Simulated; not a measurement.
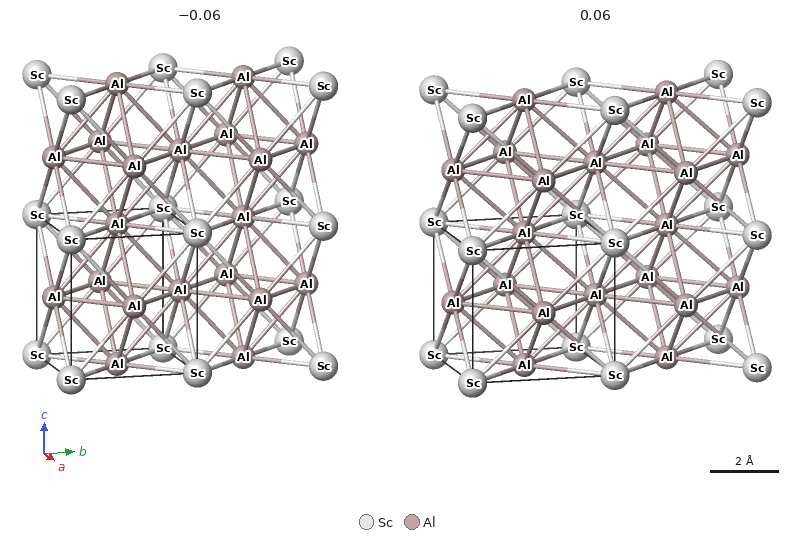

A crystal of ScAl$_{3}$ (set up in Pm-3m), under biaxial strain in the a–b plane (c relaxed, atoms fixed by symmetry), with energies (extrapolated to zero smearing) counted from the relaxed crystal, which is the row at zero. The picture shows the first and the last member. A ball-and-stick model of the cell of the calculation, repeated 1 × 2 × 2 with one cell outlined, seen slightly off an axis.

Computed with an electronic-structure code: DFT PBE, scalar-relativistic, plane waves, PAW. (plane-wave cutoff 420 eV; k-point mesh 12 × 12 × 12; occupations gaussian; smearing width 0.1 eV; no spin polarisation; force threshold 0.008 eV/Å)

```
strain  energy (meV/atom)  a (Å)  c (Å)
 −0.06              94.83  3.859  4.217
 −0.04              39.92  3.941  4.178
 −0.02               9.42  4.023  4.142
   0.0               0.00  4.105  4.105
  0.02               8.15  4.187  4.069
  0.04                  ?      ?      ?
  0.06              65.02  4.352  3.989
```

### Estimate the missing row from the others, and compare with the calculation.

A parabola through three neighbouring rows (0.0, 0.02, 0.06) gives, with Lagrange weights, (−0.3333)(0.00) + (1.0000)(8.15) + (0.3333)(65.02) = 29.82 meV/atom. The calculation gives 30.80 meV/atom (a = 4.270 Å, c = 4.032 Å). The estimate is 0.98 meV/atom too low. From the first member to the last: Al–Sc 2.729 → 3.077 Å, Al–Al 2.729 → 3.077 Å, Al–Al 2.858 → 2.952 Å.

The whole series:

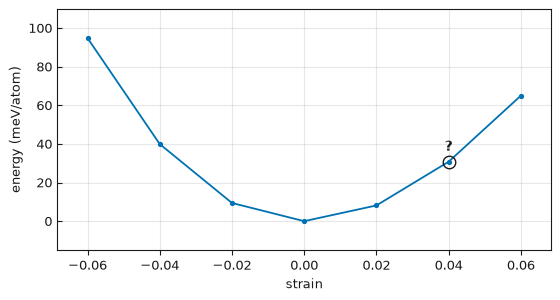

Whether another phase lies lower wasn't checked.

Wall-clock times with 4 atoms in the input, where recorded: PBE single point, 4.6 s on one thread of Intel Xeon Platinum 8259CL (Skylake/Cascade Lake); PBE cell relaxation (6 runs), 22 to 26 s each on one thread of Intel Xeon 6975P-C (Granite Rapids). Launch command: `dft run input.yaml --threads 1 --pin off --max-ram 2560MiB --backend cpu --events-out ev --progress --plain --runs-dir out`. Each time covers all that its run computed. The hosts were shared, and the program was a development build.
